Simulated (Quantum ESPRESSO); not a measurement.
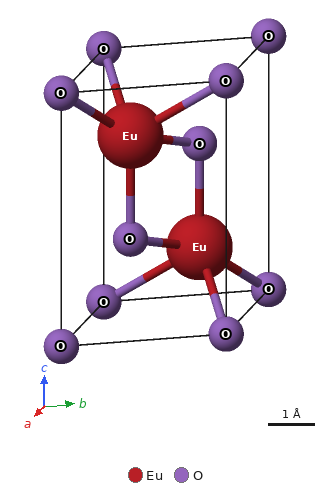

*The structure (ball-and-stick view of the cell of the calculation, seen slightly off an axis). An atom can appear more than once, as a periodic image.*

# Electronic-structure run, with input and output: Eu2O3 (part 1 of 3)

- system: Eu2O3 (P-3m1, 5 atoms in the cell)
- method: Kohn-Sham DFT of a periodic cell, PBEsol, SSSP 1.3 efficiency PBE, spin-polarised (Quantum ESPRESSO 7.5)

The structure derives from a Materials Project entry.

The input:
```
&CONTROL
  calculation = 'scf'
  prefix = 'pwscf'
  outdir = './tmp'
  pseudo_dir = './pseudo'
  tprnfor = .true.
  tstress = .true.
  disk_io = 'low'
/
&SYSTEM
  ibrav = 0
  celldm(1) = 8
  nat = 5
  ntyp = 2
  ecutwfc = 55
  ecutrho = 440
  nbnd = 39
  input_dft = 'pbesol'
  occupations = 'smearing'
  smearing = 'fd'
  degauss = 0.00367493
  nspin = 2
  starting_magnetization(1) = 0.4118
  starting_magnetization(2) = 0
/
&ELECTRONS
  conv_thr = 1d-09
  electron_maxstep = 120
  mixing_beta = 0.3
/
ATOMIC_SPECIES
Eu   151.9640 Eu.paw.z_17.atompaw.wentzcovitch.v1.2.upf
O     15.9990 O.pbe-n-kjpaw_psl.0.1.UPF
CELL_PARAMETERS alat
  0.8948561351110   0.0000000000000   0.0000000000000
 -0.4474280675437   0.7749681457374   0.0000000000000
  0.0000000000000   0.0000000000000   1.3749734942448
ATOMIC_POSITIONS crystal
Eu     0.3333333333    0.6666666667    0.2424440900
Eu     0.6666666667    0.3333333333    0.7575559100
O      0.3333333333    0.6666666667    0.6511035700
O      0.6666666667    0.3333333333    0.3488964300
O      0.0000000000    0.0000000000    0.0000000000
K_POINTS automatic
8 8 5 0 0 0
```

File bands.in:
```
&CONTROL
  calculation = 'bands'
  prefix = 'pwscf'
  outdir = './tmp'
  pseudo_dir = './pseudo'
  disk_io = 'low'
  verbosity = 'high'
/
&SYSTEM
  ibrav = 0
  celldm(1) = 8
  nat = 5
  ntyp = 2
  ecutwfc = 55
  ecutrho = 440
  nbnd = 39
  input_dft = 'pbesol'
  occupations = 'smearing'
  smearing = 'fd'
  degauss = 0.00367493
  nspin = 2
  starting_magnetization(1) = 0.4118
  starting_magnetization(2) = 0
/
&ELECTRONS
  conv_thr = 1d-08
  electron_maxstep = 120
  mixing_beta = 0.3
  diago_full_acc = .true.
  startingwfc = 'random'
/
ATOMIC_SPECIES
Eu   151.9640 Eu.paw.z_17.atompaw.wentzcovitch.v1.2.upf
O     15.9990 O.pbe-n-kjpaw_psl.0.1.UPF
CELL_PARAMETERS alat
  0.8948561351110   0.0000000000000   0.0000000000000
 -0.4474280675437   0.7749681457374   0.0000000000000
  0.0000000000000   0.0000000000000   1.3749734942448
ATOMIC_POSITIONS crystal
Eu     0.3333333333    0.6666666667    0.2424440900
Eu     0.6666666667    0.3333333333    0.7575559100
O      0.3333333333    0.6666666667    0.6511035700
O      0.6666666667    0.3333333333    0.3488964300
O      0.0000000000    0.0000000000    0.0000000000
K_POINTS crystal
60
 0.0000000000  0.0000000000  0.0000000000 1
 0.0714285714  0.0000000000  0.0000000000 1
 0.1428571429  0.0000000000  0.0000000000 1
 0.2142857143  0.0000000000  0.0000000000 1
 0.2857142857  0.0000000000  0.0000000000 1
 0.3571428571  0.0000000000  0.0000000000 1
 0.4285714286  0.0000000000  0.0000000000 1
 0.5000000000  0.0000000000  0.0000000000 1
 0.4583333333  0.0833333333  0.0000000000 1
 0.4166666667  0.1666666667  0.0000000000 1
 0.3750000000  0.2500000000  0.0000000000 1
 0.3333333333  0.3333333333  0.0000000000 1
 0.2962962963  0.2962962963  0.0000000000 1
 0.2592592593  0.2592592593  0.0000000000 1
 0.2222222222  0.2222222222  0.0000000000 1
 0.1851851852  0.1851851852  0.0000000000 1
 0.1481481481  0.1481481481  0.0000000000 1
 0.1111111111  0.1111111111  0.0000000000 1
 0.0740740741  0.0740740741  0.0000000000 1
 0.0370370370  0.0370370370  0.0000000000 1
 0.0000000000  0.0000000000  0.0000000000 1
 0.0000000000  0.0000000000  0.1250000000 1
 0.0000000000  0.0000000000  0.2500000000 1
 0.0000000000  0.0000000000  0.3750000000 1
 0.0000000000  0.0000000000  0.5000000000 1
 0.0625000000  0.0000000000  0.5000000000 1
 0.1250000000  0.0000000000  0.5000000000 1
 0.1875000000  0.0000000000  0.5000000000 1
 0.2500000000  0.0000000000  0.5000000000 1
 0.3125000000  0.0000000000  0.5000000000 1
 0.3750000000  0.0000000000  0.5000000000 1
 0.4375000000  0.0000000000  0.5000000000 1
 0.5000000000  0.0000000000  0.5000000000 1
 0.4666666667  0.0666666667  0.5000000000 1
 0.4333333333  0.1333333333  0.5000000000 1
 0.4000000000  0.2000000000  0.5000000000 1
 0.3666666667  0.2666666667  0.5000000000 1
 0.3333333333  0.3333333333  0.5000000000 1
 0.3030303030  0.3030303030  0.5000000000 1
 0.2727272727  0.2727272727  0.5000000000 1
 0.2424242424  0.2424242424  0.5000000000 1
 0.2121212121  0.2121212121  0.5000000000 1
 0.1818181818  0.1818181818  0.5000000000 1
 0.1515151515  0.1515151515  0.5000000000 1
 0.1212121212  0.1212121212  0.5000000000 1
 0.0909090909  0.0909090909  0.5000000000 1
 0.0606060606  0.0606060606  0.5000000000 1
 0.0303030303  0.0303030303  0.5000000000 1
 0.0000000000  0.0000000000  0.5000000000 1
 0.5000000000  0.0000000000  0.5000000000 1
 0.5000000000  0.0000000000  0.4000000000 1
 0.5000000000  0.0000000000  0.3000000000 1
 0.5000000000  0.0000000000  0.2000000000 1
 0.5000000000  0.0000000000  0.1000000000 1
 0.5000000000  0.0000000000  0.0000000000 1
 0.3333333333  0.3333333333  0.0000000000 1
 0.3333333333  0.3333333333  0.1250000000 1
 0.3333333333  0.3333333333  0.2500000000 1
 0.3333333333  0.3333333333  0.3750000000 1
 0.3333333333  0.3333333333  0.5000000000 1
```

Command:
```bash
OMP_NUM_THREADS=1 mpirun -n 2 pw.x -nk 2 -in pw.in > pw.out
OMP_NUM_THREADS=1 mpirun -n 2 pw.x -nk 2 -in bands.in > bands.out
```

Log:
```
This program is part of the open-source Quantum ESPRESSO suite
     for quantum simulation of materials; please cite
         "P. Giannozzi et al., J. Phys.:Condens. Matter 21 395502 (2009);
         "P. Giannozzi et al., J. Phys.:Condens. Matter 29 465901 (2017);
         "P. Giannozzi et al., J. Chem. Phys. 152 154105 (2020);
          URL
     in publications or presentations arising from this work. More details at

     file Eu.paw.z_17.atompaw.wentzcovitch.v1.2.upf: wavefunction(s)  6S 0P 5D 0D 4F 0F renormalized
     file O.pbe-n-kjpaw_psl.0.1.UPF: wavefunction(s)  2P renormalized

     IMPORTANT: XC functional enforced from input :
     Exchange-correlation= PBESOL
                           (   1   4  10   8   0   0   0)
     Any further DFT definition will be discarded
     Please, verify this is what you really want

     Message from routine setup:
     using ibrav=0 with symmetry is DISCOURAGED, use correct ibrav instead

     K-points division:     npool     =       2
     Subspace diagonalization in iterative solution of the eigenvalue problem:
     a serial algorithm will be used

     G-vector sticks info
     --------------------
     sticks:   dense  smooth     PW     G-vecs:    dense   smooth      PW
     Sum        1555     769    223                76135    26811    4187

     Using Slab Decomposition

     bravais-lattice index     =            0
     lattice parameter (alat)  =       8.0000  a.u.
     unit-cell volume          =     488.2040 (a.u.)^3
     number of atoms/cell      =            5
     number of atomic types    =            2
     number of electrons       =        52.00
     number of Kohn-Sham states=           39
     kinetic-energy cutoff     =      55.0000  Ry
     charge density cutoff     =     440.0000  Ry
     scf convergence threshold =      1.0E-09
     mixing beta               =       0.3000
     number of iterations used =            8  plain     mixing
     Exchange-correlation= PBESOL
                           (   1   4  10   8   0   0   0)

     celldm(1)=   8.000000  celldm(2)=   0.000000  celldm(3)=   0.000000
     celldm(4)=   0.000000  celldm(5)=   0.000000  celldm(6)=   0.000000

     crystal axes: (cart. coord. in units of alat)
               a(1) = (   0.894856   0.000000   0.000000 )
               a(2) = (  -0.447428   0.774968   0.000000 )
               a(3) = (   0.000000   0.000000   1.374973 )

     reciprocal axes: (cart. coord. in units 2 pi/alat)
               b(1) = (  1.117498  0.645188 -0.000000 )
               b(2) = (  0.000000  1.290376  0.000000 )
               b(3) = (  0.000000 -0.000000  0.727287 )

     PseudoPot. # 1 for Eu read from file:
     Eu.paw.z_17.atompaw.wentzcovitch.v1.2.upf
     Pseudo is Projector augmented-wave + core cor, Zval = 17.0
     Generated using ATOMPAW code
     Shape of augmentation charge: BESSEL
     Using radial grid of 1109 points,  8 beta functions with:
                l(1) =   0
                l(2) =   0
                l(3) =   1
                l(4) =   1
                l(5) =   2
                l(6) =   2
                l(7) =   3
                l(8) =   3
     Q(r) pseudized with 0 coefficients

     PseudoPot. # 2 for O  read from file:
     O.pbe-n-kjpaw_psl.0.1.UPF
     Pseudo is Projector augmented-wave + core cor, Zval =  6.0
     Generated using "atomic" code by A. Dal Corso  v.5.0.99 svn rev. 10869
     Shape of augmentation charge: BESSEL
     Using radial grid of 1095 points,  4 beta functions with:
                l(1) =   0
                l(2) =   0
                l(3) =   1
                l(4) =   1
     Q(r) pseudized with 0 coefficients

     atomic species   valence    mass     pseudopotential
     Eu               17.00   151.96400     Eu( 1.00)
     O                 6.00    15.99900     O ( 1.00)

     Starting magnetic structure
     atomic species   magnetization
     Eu              0.412
     O               0.000

     12 Sym. Ops., with inversion, found

   Cartesian axes

     site n.     atom                  positions (alat units)
         1        Eu     tau(   1) = (  -0.0000000   0.5166454   0.3333542  )
         2        Eu     tau(   2) = (   0.4474281   0.2583227   1.0416193  )
         3        O      tau(   3) = (  -0.0000000   0.5166454   0.8952502  )
         4        O      tau(   4) = (   0.4474281   0.2583227   0.4797233  )
         5        O      tau(   5) = (   0.0000000   0.0000000   0.0000000  )

     number of k points=    40  Fermi-Dirac smearing, width (Ry)=  0.0037
                       cart. coord. in units 2pi/alat
        k(    1) = (   0.0000000   0.0000000   0.0000000), wk =   0.0031250
        k(    2) = (   0.0000000   0.0000000   0.1454573), wk =   0.0062500
        k(    3) = (   0.0000000   0.0000000   0.2909147), wk =   0.0062500
        k(    4) = (   0.0000000   0.1612970   0.0000000), wk =   0.0187500
        k(    5) = (   0.0000000   0.1612970   0.1454573), wk =   0.0187500
        k(    6) = (   0.0000000   0.1612970   0.2909147), wk =   0.0187500
        k(    7) = (   0.0000000   0.3225939   0.0000000), wk =   0.0187500
        k(    8) = (   0.0000000   0.3225939   0.1454573), wk =   0.0187500
        k(    9) = (   0.0000000   0.3225939   0.2909147), wk =   0.0187500
        k(   10) = (   0.0000000   0.4838909   0.0000000), wk =   0.0187500
        k(   11) = (   0.0000000   0.4838909   0.1454573), wk =   0.0187500
        k(   12) = (   0.0000000   0.4838909   0.2909147), wk =   0.0187500
        k(   13) = (   0.0000000  -0.6451878   0.0000000), wk =   0.0093750
        k(   14) = (   0.0000000  -0.6451878   0.1454573), wk =   0.0187500
        k(   15) = (   0.0000000  -0.6451878   0.2909147), wk =   0.0187500
        k(   16) = (   0.1396873   0.2419454   0.0000000), wk =   0.0187500
        k(   17) = (   0.1396873   0.2419454   0.1454573), wk =   0.0375000
        k(   18) = (   0.1396873   0.2419454   0.2909147), wk =   0.0375000
        k(   19) = (   0.1396873   0.4032424   0.0000000), wk =   0.0375000
        k(   20) = (   0.1396873   0.4032424   0.1454573), wk =   0.0375000
        k(   21) = (   0.1396873   0.4032424   0.2909147), wk =   0.0375000
        k(   22) = (   0.1396873   0.5645393   0.0000000), wk =   0.0375000
        k(   23) = (   0.1396873   0.5645393   0.1454573), wk =   0.0375000
        k(   24) = (   0.1396873   0.5645393   0.2909147), wk =   0.0375000
        k(   25) = (   0.2793745   0.4838909   0.0000000), wk =   0.0187500
        k(   26) = (   0.2793745   0.4838909   0.1454573), wk =   0.0375000
        k(   27) = (   0.2793745   0.4838909   0.2909147), wk =   0.0375000
        k(   28) = (   0.2793745   0.6451878   0.0000000), wk =   0.0187500
        k(   29) = (   0.2793745   0.6451878   0.1454573), wk =   0.0375000
        k(   30) = (   0.2793745   0.6451878   0.2909147), wk =   0.0375000
        k(   31) = (   0.0000000   0.1612970  -0.1454573), wk =   0.0187500
        k(   32) = (   0.0000000   0.1612970  -0.2909147), wk =   0.0187500
        k(   33) = (   0.0000000   0.3225939  -0.1454573), wk =   0.0187500
        k(   34) = (   0.0000000   0.3225939  -0.2909147), wk =   0.0187500
        k(   35) = (   0.0000000   0.4838909  -0.1454573), wk =   0.0187500
        k(   36) = (   0.0000000   0.4838909  -0.2909147), wk =   0.0187500
        k(   37) = (  -0.1396873   0.4032424  -0.1454573), wk =   0.0375000
        k(   38) = (  -0.1396873   0.4032424  -0.2909147), wk =   0.0375000
        k(   39) = (  -0.1396873   0.5645393  -0.1454573), wk =   0.0375000
        k(   40) = (  -0.1396873   0.5645393  -0.2909147), wk =   0.0375000

     Dense  grid:    76135 G-vectors     FFT dimensions: (  48,  48,  75)

     Smooth grid:    26811 G-vectors     FFT dimensions: (  36,  36,  54)

     Generating pointlists ...
     new r_m :   0.2215 (alat units)  1.7720 (a.u.) for type    1
     new r_m :   0.2215 (alat units)  1.7720 (a.u.) for type    2

     Initial potential from superposition of free atoms

     starting charge      51.9906, renormalised to      52.0000
     Starting wfcs are   76 randomized atomic wfcs
     Checking if some PAW data can be deallocated...

     Self-consistent Calculation

     iteration #  1     ecut=    55.00 Ry     beta= 0.30
     Davidson diagonalization with overlap
     ethr =  1.00E-02,  avg # of iterations =  2.1

     total energy              =   -1393.82264195 Ry
     estimated scf accuracy    <       1.52353825 Ry

     total magnetization       =    12.00 Bohr mag/cell
     absolute magnetization    =    12.54 Bohr mag/cell

     iteration #  2     ecut=    55.00 Ry     beta= 0.30
     Davidson diagonalization with overlap
     ethr =  2.93E-03,  avg # of iterations =  2.0

     total energy              =   -1393.96613604 Ry
     estimated scf accuracy    <       1.15015187 Ry

     total magnetization       =    12.44 Bohr mag/cell
     absolute magnetization    =    14.36 Bohr mag/cell

     iteration #  3     ecut=    55.00 Ry     beta= 0.30
     Davidson diagonalization with overlap
     ethr =  2.21E-03,  avg # of iterations =  1.0

     total energy              =   -1394.27453502 Ry
     estimated scf accuracy    <       0.21871451 Ry

     total magnetization       =    12.00 Bohr mag/cell
     absolute magnetization    =    12.78 Bohr mag/cell

     iteration #  4     ecut=    55.00 Ry     beta= 0.30
     Davidson diagonalization with overlap
     ethr =  4.21E-04,  avg # of iterations =  1.2

     total energy              =   -1394.34379800 Ry
     estimated scf accuracy    <       0.04658676 Ry

     total magnetization       =    12.00 Bohr mag/cell
     absolute magnetization    =    13.05 Bohr mag/cell

     iteration #  5     ecut=    55.00 Ry     beta= 0.30
     Davidson diagonalization with overlap
     ethr =  8.96E-05,  avg # of iterations =  2.2

     total energy              =   -1394.34213463 Ry
     estimated scf accuracy    <       0.07045754 Ry

     total magnetization       =    12.00 Bohr mag/cell
     absolute magnetization    =    13.48 Bohr mag/cell

     iteration #  6     ecut=    55.00 Ry     beta= 0.30
     Davidson diagonalization with overlap
     ethr =  8.96E-05,  avg # of iterations =  1.8

     total energy              =   -1394.35422652 Ry
     estimated scf accuracy    <       0.00402701 Ry

     total magnetization       =    12.00 Bohr mag/cell
     absolute magnetization    =    12.99 Bohr mag/cell

     iteration #  7     ecut=    55.00 Ry     beta= 0.30
     Davidson diagonalization with overlap
     ethr =  7.74E-06,  avg # of iterations =  4.5

     total energy              =   -1394.35430784 Ry
     estimated scf accuracy    <       0.00113263 Ry

     total magnetization       =    12.00 Bohr mag/cell
     absolute magnetization    =    13.01 Bohr mag/cell

     iteration #  8     ecut=    55.00 Ry     beta= 0.30
     Davidson diagonalization with overlap
     ethr =  2.18E-06,  avg # of iterations =  5.1

     total energy              =   -1394.35453141 Ry
     estimated scf accuracy    <       0.00015471 Ry

     total magnetization       =    12.00 Bohr mag/cell
     absolute magnetization    =    13.02 Bohr mag/cell

     iteration #  9     ecut=    55.00 Ry     beta= 0.30
     Davidson diagonalization with overlap
     ethr =  2.98E-07,  avg # of iterations =  2.3

     total energy              =   -1394.35455520 Ry
     estimated scf accuracy    <       0.00011302 Ry

     total magnetization       =    12.00 Bohr mag/cell
     absolute magnetization    =    13.00 Bohr mag/cell

     iteration # 10     ecut=    55.00 Ry     beta= 0.30
     Davidson diagonalization with overlap
     ethr =  2.17E-07,  avg # of iterations =  2.0

     total energy              =   -1394.35458472 Ry
     estimated scf accuracy    <       0.00002529 Ry

     total magnetization       =    12.00 Bohr mag/cell
     absolute magnetization    =    13.00 Bohr mag/cell

     iteration # 11     ecut=    55.00 Ry     beta= 0.30
     Davidson diagonalization with overlap
     ethr =  4.86E-08,  avg # of iterations =  1.8

     total energy              =   -1394.35458712 Ry
     estimated scf accuracy    <       0.00000656 Ry

     total magnetization       =    12.00 Bohr mag/cell
     absolute magnetization    =    12.99 Bohr mag/cell

     iteration # 12     ecut=    55.00 Ry     beta= 0.30
     Davidson diagonalization with overlap
     ethr =  1.26E-08,  avg # of iterations =  3.0

     total energy              =   -1394.35458932 Ry
     estimated scf accuracy    <       0.00000876 Ry

     total magnetization       =    12.00 Bohr mag/cell
     absolute magnetization    =    12.98 Bohr mag/cell

     iteration # 13     ecut=    55.00 Ry     beta= 0.30
     Davidson diagonalization with overlap
     ethr =  1.26E-08,  avg # of iterations =  1.8

     total energy              =   -1394.35459009 Ry
     estimated scf accuracy    <       0.00000148 Ry

     total magnetization       =    12.00 Bohr mag/cell
     absolute magnetization    =    12.98 Bohr mag/cell

     iteration # 14     ecut=    55.00 Ry     beta= 0.30
     Davidson diagonalization with overlap
     ethr =  2.84E-09,  avg # of iterations =  1.6

     total energy              =   -1394.35459037 Ry
     estimated scf accuracy    <       0.00000006 Ry

     total magnetization       =    12.00 Bohr mag/cell
     absolute magnetization    =    12.98 Bohr mag/cell

     iteration # 15     ecut=    55.00 Ry     beta= 0.30
     Davidson diagonalization with overlap
     ethr =  1.17E-10,  avg # of iterations =  4.4

     total energy              =   -1394.35459040 Ry
     estimated scf accuracy    <          8.5E-09 Ry

     total magnetization       =    12.00 Bohr mag/cell
     absolute magnetization    =    12.98 Bohr mag/cell

     iteration # 16     ecut=    55.00 Ry     beta= 0.30
     Davidson diagonalization with overlap
     ethr =  1.64E-11,  avg # of iterations =  4.2

     total energy              =   -1394.35459041 Ry
     estimated scf accuracy    <          1.0E-08 Ry

     total magnetization       =    12.00 Bohr mag/cell
     absolute magnetization    =    12.98 Bohr mag/cell

     iteration # 17     ecut=    55.00 Ry     beta= 0.30
     Davidson diagonalization with overlap
     ethr =  1.64E-11,  avg # of iterations =  2.6

     total energy              =   -1394.35459041 Ry
     estimated scf accuracy    <          3.0E-09 Ry

     total magnetization       =    12.00 Bohr mag/cell
     absolute magnetization    =    12.98 Bohr mag/cell

     iteration # 18     ecut=    55.00 Ry     beta= 0.30
     Davidson diagonalization with overlap
     ethr =  5.72E-12,  avg # of iterations =  2.5
```

Cost: the PBEsol band structure behind this (5 atoms in its input) took 4.9 min (wall time) on 2 MPI ranks of AMD EPYC 9R14 (Zen 4). The host was shared with other jobs.
